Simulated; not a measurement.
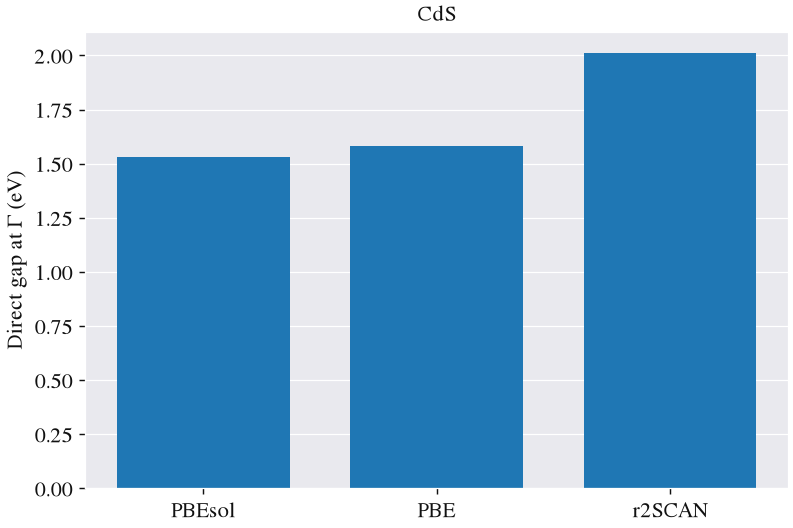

Direct gap at Γ, by several methods on one cell of CdS, space group P3m1 (No. 156), 2 atoms in the cell, volume scaled by a factor 0.94; a = 4.174 Å, c = 5.686 Å (hexagonal axes). All runs are without spin-orbit coupling and carry no moments.

| method | program | Γ (eV) |
| --- | --- | --- |
| PBEsol | LAPW | 1.53 |
| PBE | unnamed code | 1.58 |
| r2SCAN | LAPW | 2.01 |

Q: What does HSE06 give? It was run as: HSE06, built-in PAW, 4×4×4 k mesh, 420 eV cutoff, Fermi-Dirac smearing of 0.05 eV.

A: Exact exchange opens the gap over the semilocal values shown, the highest of which is 2.01 eV (r2SCAN) at Γ. HSE06 gives 2.61 eV at Γ, which is +1.03 eV from PBE at Γ.

Q: How do the methods rank at Γ?

A: From low to high: PBEsol 1.53, PBE 1.58, r2SCAN 2.01, HSE06 2.61 eV. Too close to rank are PBEsol against PBE (different bases, potentials and cutoffs).

Settings. PBEsol: all-electron LAPW, 7×7×5 k mesh, Fermi-Dirac smearing of 0.05 eV. PBE: built-in PAW, 7×7×5 k mesh, 420 eV cutoff, Fermi-Dirac smearing of 0.05 eV. r2SCAN: all-electron LAPW, 7×7×5 k mesh, Fermi-Dirac smearing of 0.05 eV.

The runs come from different bases and meshes, which adds differences of its own. The usual form of CdS is wurtzite or zincblende. LDA, GGA and most meta-GGA functionals understate gaps. HSE06: the k mesh is coarse, so the values aren't converged, least of all with exact exchange. HSE06: the PAW data sets were made with another functional.

Wall-clock times with 2 atoms in the input: PBE single point, 8.8 s on 2 threads; HSE06 single point, 21 s on one NVIDIA H100 GPU, with 2 threads; PBEsol single point, 40 s on one thread; r2SCAN single point, 53 s on one thread. They ran on 1 to 2 threads of various AMD EPYC and Arm Neoverse processors, plus one NVIDIA H100 GPU for one of the runs. This isn't a like-for-like benchmark. The hosts were shared, so the times are rough. The program was a development build.
